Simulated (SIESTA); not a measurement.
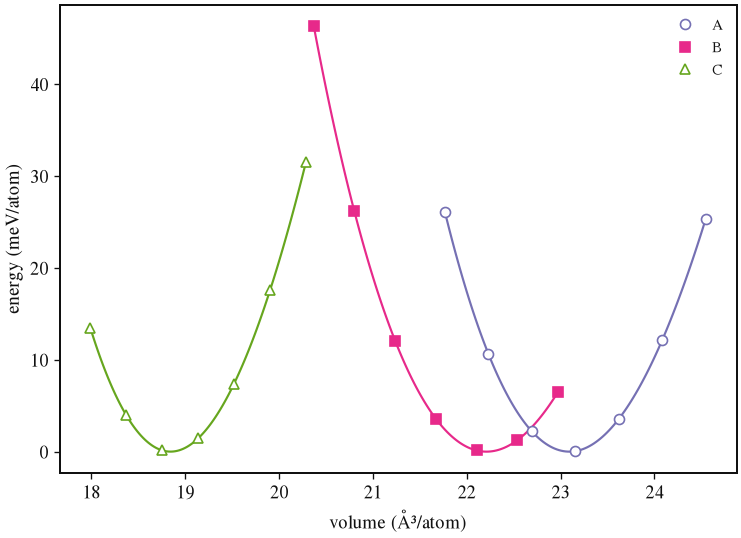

The picture above shows the energy against volume, with one curve for each compound, for HfS₂, TiS₂ and TiSe₂ (all in space group P-3m1 (No. 164)). The labels are replaced by letters.

Method: DFT in numerical atomic orbitals with pseudopotentials, no spin polarisation; energies at scaled volumes of the given cell, shape and fractions fixed, counted from the fit's minimum, third-order Birch-Murnaghan fit (SIESTA 5.4.2). Level: vdW-DF-cx.

- occupations: Fermi–Dirac
- smearing width: 0.05 eV
- potentials: PseudoDojo 0.4 standard, converted to PSML

**Which letter stands for which compound?**

A: HfS2; B: TiSe2; C: TiS2.

Keep in mind: mulliken charges of long orbitals (HfS2); short basis over semicore shells (HfS2); the atomic fractions, and in a volume scan the shape, are frozen while scaling, which makes layered, chain and framework solids too stiff.

Run times: 3 timed runs behind this (vdW-DF-cx equation of state; inputs of 3 atoms) needed 8.6 to 11 min of wall time each, on one thread of Arm Neoverse V1 or Arm Neoverse V2. The hosts were shared with other jobs, which can slow a run.
